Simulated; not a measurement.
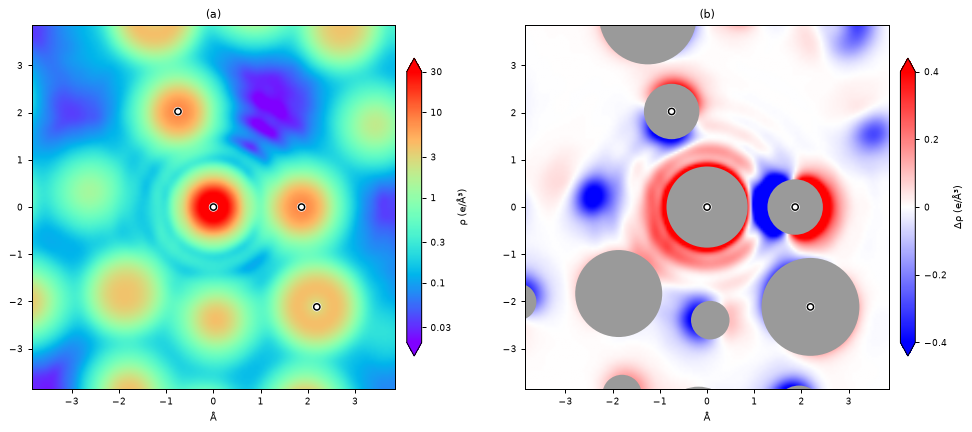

A point defect in ZrO2, in a 48-site supercell (relaxed): (a) valence pseudo-density and (b) its difference from the perfect crystal, on a plane through the defect site (centre) and two of its neighbours; periodic copies of the defect may show near the edges. Circles mark nuclei; grey discs cover the cores in (b).

Host space group Pnma; k mesh 2×2×1, Gaussian smearing of 0.05 eV; spin-polarised. The host cell comes from a database of computed structures, not from a measurement. Periodic copies of the defect are only 6.9 Å apart, so its states may overlap. The defect started at one place with small seeded moments; other sites and spin states weren't tried.

Level of theory: DFT PBE, scalar-relativistic, plane waves, PAW.

Which defect is it: interstitial Cu, interstitial Li or interstitial H?

Interstitial Cu: the cell holds an extra atom off the host sites. Counted by group (filled d shells left out), the cell holds 1 valence electron more than the perfect one, and no moment. The electron count is odd, yet no moment remains: both spins share partly filled bands (by smearing, or filled at some k-points only), which isn't shown to be the ground state.

Run times: 4.5 min (neutral defect) and 18 s (perfect supercell), on 4 threads of Arm Neoverse N1 (shared host).
